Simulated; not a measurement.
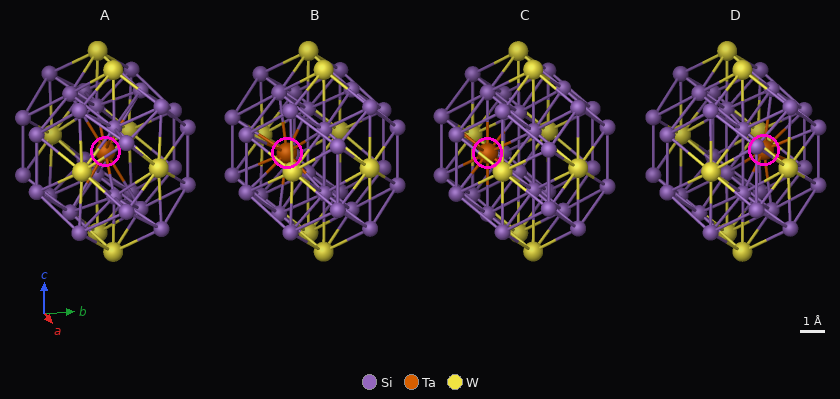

4 geometries from a converged minimum-energy path of a defect cell of composition TaSi$_{16}$W$_{6}$ (23 atoms in the cell), shuffled. Style: ball-and-stick. Shown: the atoms within 5.2 Å of the middle of the path, slightly off an axis. The moving atom is ringed, with any periodic copies. Bonds to atoms that aren't drawn are left out.

Theory: DFT PBE, scalar-relativistic, plane waves, PAW. Run with plane-wave cutoff 420 eV; k-point mesh 4 × 4 × 3; Gaussian smearing 0.1 eV; 5 movable images; climbing image.

### One of them is the converged climbing image. Which?

A. In order along the path, whose images run from 0 to 6: D (image 1, +1.24 eV), A (image 3, +5.99 eV), B (image 5, +1.24 eV), C (image 6, 0.00 eV). The Ta atom travels furthest, 3.23 Å from end to end, along −b, on a straight line. At the highest image its nearest neighbour (Si) is 2.42 Å away, against 2.63 Å at the start, and the surrounding atoms stand up to 0.37 Å off the mean of their end positions.

Limits of the set-up: the periodic images lie only 6.5 Å apart, so the values are limited by the cell's size.

The run took 13 min on 4 threads of Intel(R) Xeon(R) Processor @ 2.70GHz, with other jobs on the host, peak memory 3.7 GiB.
